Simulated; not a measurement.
# Geometry relaxation, with input and output: LiZr8O16 (part 5 of 5)

LiZr8O16 (defect cell, 25 atoms in the cell); DFT PBE, scalar-relativistic, plane waves, PAW, spin-polarised; cutoff 420 eV, 2×2×2 k-mesh, Gaussian smearing of 0.02 eV, collinear spins. The structure derives from a Materials Project entry. It belongs to a series of runs on one base structure; here: Li_i, charge +0, atoms relaxed at the host's cell.

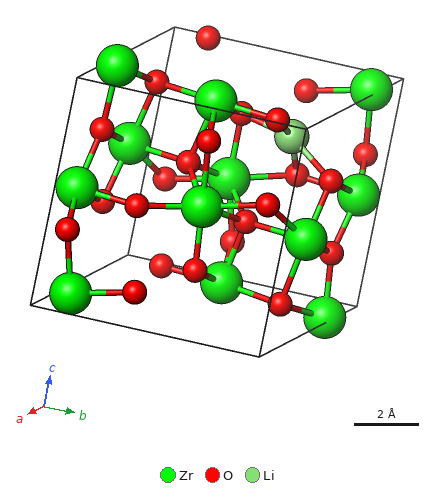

*The geometry at step 16 of the log (ball-and-stick view of the cell of the calculation, seen slightly off an axis).*

Trajectory as extended XYZ, continued:
```
25
Lattice="-4.2974 0.0000 -5.2918 5.1896 5.2421 -0.0120 5.1896 -5.2421 -0.0120" Properties=species:S:1:pos:R:3:forces:R:3 step=15 energy=-42796.05924
Zr    3.8515   -0.2525   -1.0524   -0.0048   0.0034   0.0116
Zr    9.1692   -0.1925   -1.0969   -0.0156  -0.0045   0.0081
Zr    4.4192   -2.3639   -3.7777   -0.0173  -0.0104  -0.0014
Zr    4.4199    2.8252   -3.7277    0.0215  -0.0137   0.0000
Zr    1.7358   -2.8306   -1.5430    0.0343  -0.0122   0.0059
Zr    1.7587    2.4125   -1.5834   -0.0117   0.0135  -0.0102
Zr   -2.8704    0.3077   -4.3188    0.0348  -0.0019   0.0158
Zr    2.1554    0.2246   -4.2148    0.0176   0.0087   0.0103
O     5.7413    0.7935   -0.8970    0.0036  -0.0177   0.0072
O     0.5653    0.9067   -0.8487   -0.0029   0.0085  -0.0163
O     0.9529   -3.5554   -3.4218   -0.0539   0.0116  -0.0248
O     0.9692    1.7522   -3.5028   -0.0127  -0.0007   0.0113
O    -1.2951    1.4144   -5.2726    0.0149   0.0068  -0.0105
O     3.7689    1.3557   -5.2059    0.0113  -0.0086   0.0128
O     2.7834   -1.2692   -2.7543   -0.0137   0.0114  -0.0004
O     2.7630    4.0459   -2.7380    0.0247  -0.0186   0.0070
O     3.3631   -3.9360   -2.5632    0.0111   0.0057  -0.0034
O     3.3061    1.2672   -2.5705   -0.0054   0.0000   0.0020
O     2.2934   -1.3742   -0.0527   -0.0139  -0.0185   0.0034
O     7.5690   -1.3252   -0.1211   -0.0082   0.0223  -0.0204
O     5.1825   -1.7144   -1.8553    0.0354   0.0009   0.0008
O     5.1570    3.5084   -1.8202   -0.0061   0.0045  -0.0210
O     5.6292   -0.7825   -4.4205   -0.0278   0.0071  -0.0222
O     0.3902   -0.8866   -4.4682   -0.0058  -0.0074   0.0142
Li    6.0296   -0.2193   -2.4673   -0.0096   0.0098   0.0201
25
Lattice="-4.2974 0.0000 -5.2918 5.1896 5.2421 -0.0120 5.1896 -5.2421 -0.0120" Properties=species:S:1:pos:R:3:forces:R:3 step=16 energy=-42796.05969
Zr    3.8510   -0.2530   -1.0501   -0.0011   0.0070   0.0065
Zr    9.1693   -0.1927   -1.0978    0.0064  -0.0125   0.0141
Zr    4.4181   -2.3629   -3.7782    0.0054  -0.0012  -0.0060
Zr    4.4213    2.8228   -3.7268   -0.0025   0.0008   0.0060
Zr    1.7372   -2.8327   -1.5424    0.0079   0.0011   0.0094
Zr    1.7578    2.4152   -1.5837    0.0023  -0.0030  -0.0102
Zr   -2.8672    0.3077   -4.3195    0.0015  -0.0260   0.0134
Zr    2.1549    0.2254   -4.2130    0.0132   0.0056   0.0110
O     5.7428    0.7910   -0.8949   -0.0058   0.0045  -0.0185
O     0.5663    0.9069   -0.8501    0.0051   0.0042   0.0065
O     0.9515   -3.5574   -3.4223   -0.0106   0.0058  -0.0063
O     0.9675    1.7524   -3.5017   -0.0089   0.0013  -0.0070
O    -1.2930    1.4166   -5.2749    0.0002  -0.0003   0.0188
O     3.7701    1.3532   -5.2041    0.0044   0.0056  -0.0044
O     2.7821   -1.2681   -2.7531    0.0001  -0.0117   0.0018
O     2.7651    4.0445   -2.7384    0.0179   0.0041   0.0043
O     3.3652   -3.9356   -2.5636   -0.0085   0.0126  -0.0065
O     3.3043    1.2676   -2.5690    0.0099  -0.0090  -0.0106
O     2.2925   -1.3779   -0.0504   -0.0025   0.0029  -0.0182
O     7.5692   -1.3227   -0.1224   -0.0122  -0.0019  -0.0001
O     5.1847   -1.7128   -1.8566   -0.0104   0.0033   0.0059
O     5.1582    3.5084   -1.8213    0.0078  -0.0112   0.0002
O     5.6282   -0.7805   -4.4212   -0.0170  -0.0099  -0.0179
O     0.3895   -0.8871   -4.4657   -0.0038   0.0019  -0.0076
Li    6.0219   -0.2166   -2.4736    0.0010   0.0256   0.0155
```

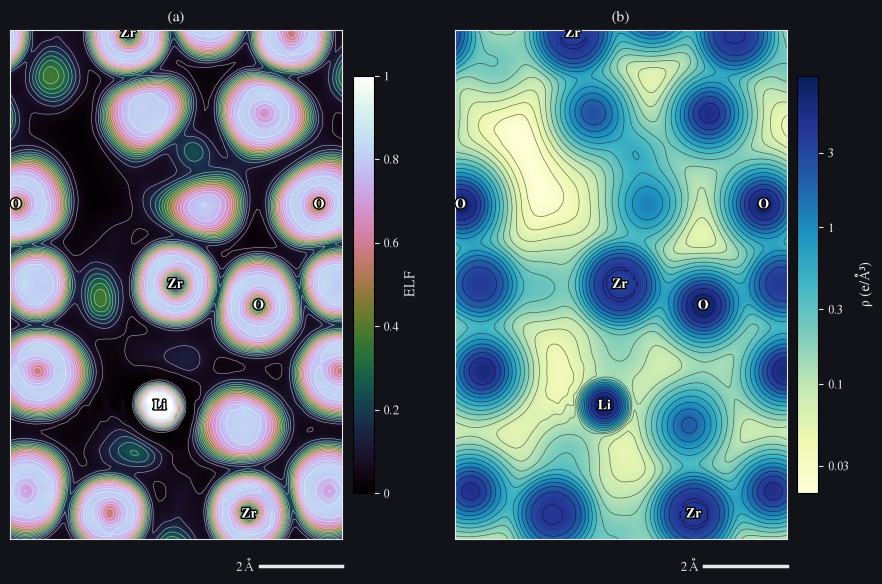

*(a) ELF; (b) valence electron density on the (110) plane of the calculation cell.*

Atoms in the plane: Zr, O and Li. Zr–O (2.09 Å): ρ is about 0.69 e/Å³ halfway; the ELF peaks at about 0.85 in the valence shell of O, 0.6 Å from its nucleus, and drops to about 0.20 between the two atoms (no shared pair; the contact is polar). Away from the nuclei the density in this plane falls to 0.02 e/Å³ at its lowest. The strong features right at Zr and Li lie inside the PAW spheres (semicore, d or f shells) and say nothing about bonding. In a PAW calculation such maps are meaningful between the atoms, not at the nuclei.

Results in brief:

```tsv
quantity	value
outcome	converged
electrons treated	195
free energy	−42796.0597 eV
Fermi energy	14.029 eV
gap on the k-point mesh	none (metallic)
net moment of the cell	0.00 μB
integrated absolute moment	0.00 μB
final volume	288.46 Å³
largest force (length of the vector) at the end	0.030 eV/Å
wall time	4 min (CPU time 31 min)
peak memory	1.5 GiB
```

Remarks:

The electronic state found may not be the lowest one. Notes on the run: the magnetisation did not meet its threshold; a screening estimate came out negative during mixing; starting moments were lost or changed. The k-point mesh may be coarse for a cell of this size, so the results may not be converged.

Hardware: 8 threads of Arm Neoverse V2. The machine was shared with other jobs. The program was a development build.
